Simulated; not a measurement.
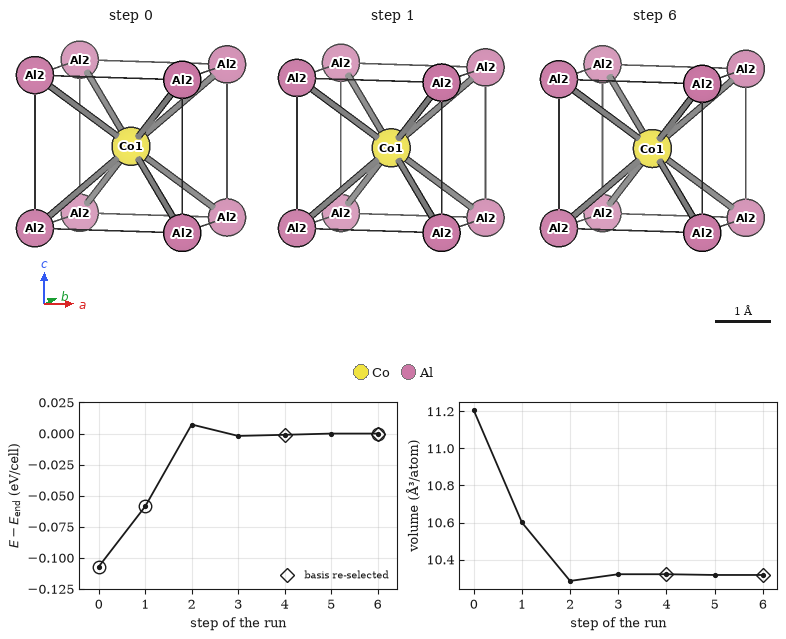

Frames of a relaxation of crystalline AlCo (set up in Pm-3m), marked on the history of the run. The picture is a ball-and-stick view of the cell of the calculation, seen slightly off an axis.

The run lets cell and atoms move.

Level of theory: Kohn-Sham DFT of a periodic cell, PBEsol, built-in PAW.

Input file:
```yaml
crystal:
  lattice:
    - [2.81940321, 0.0, 0.0]
    - [0.0, 2.81940321, 0.0]
    - [0.0, 0.0, 2.81940321]
  atoms:
    - { symbol: Co, position: [0.5, 0.5, 0.5], spin: 2.0 }
    - { symbol: Al, position: [0.0, 0.0, 0.0] }
hamiltonian:
  xc: pbesol
  pseudopotentials: { kind: paw }
magnetization:
  spin_polarized: true
kpoints:
  mp_grid: { grid: [9, 9, 9] }
scf:
  occupations: { method: fermi_dirac, width: 0.05 }
output:
  forces: true
  stress: true
  eigenvalues: true
relax:
  f_tol: 0.01
  max_steps: 40
  cell: { stress_tol: 0.05, p_target: 20.0 }
```

Launched with:
```bash
dft run input.yaml --threads 2 --pin off --max-ram 5632MiB --backend cpu --events-out ev --progress --plain --runs-dir out
```

> What happens along the run?

The energy rises by 0.107 eV per cell of the calculation in 4 accepted moves (6 points after the start). With the target pressure of 20 GPa, the enthalpy E + pV changes by −0.115 eV per cell of the calculation. All forces vanish by symmetry, so only the cell relaxes. The pressure goes from 0.66 to 20.00 GPa. At 2 points the geometry stayed and the basis and grid were re-selected for the new cell (energy shift of 0.9 meV per cell of the calculation at most each time). No atom moves by more than 0.005 Å relative to the cell. Cell: a = b = c 2.819 → 2.743 Å (−2.7 %). Volume −7.9 %. Some distances before and after: Co1–Al2 2.442 → 2.375 Å. The space group stays Pm-3m (No. 221). The program noted that the starting moments weren't kept. Cost: 6.2 s on 2 threads of Intel(R) Xeon(R) Platinum 8488C (Sapphire Rapids), on a shared host, peak memory 0.36 GiB. Energy changes below include the shifts from bases selected anew. From step 0 to 1: volume −5.4 %, energy +48.5 meV per cell of the calculation. From step 1 to 6: volume −2.7 %, energy +58.6 meV per cell of the calculation.

```csv
step,"E − E(0), meV/atom","pressure, GPa","volume, Å³/atom",note
0,0.00,0.66,11.206,
1,24.24,12.99,10.600,
2,57.18,20.94,10.285,
3,52.59,19.96,10.321,
4,53.04,19.89,10.321,"same geometry, new basis"
5,53.53,20.00,10.317,
6,53.53,20.00,10.317,"same geometry, new basis"
```
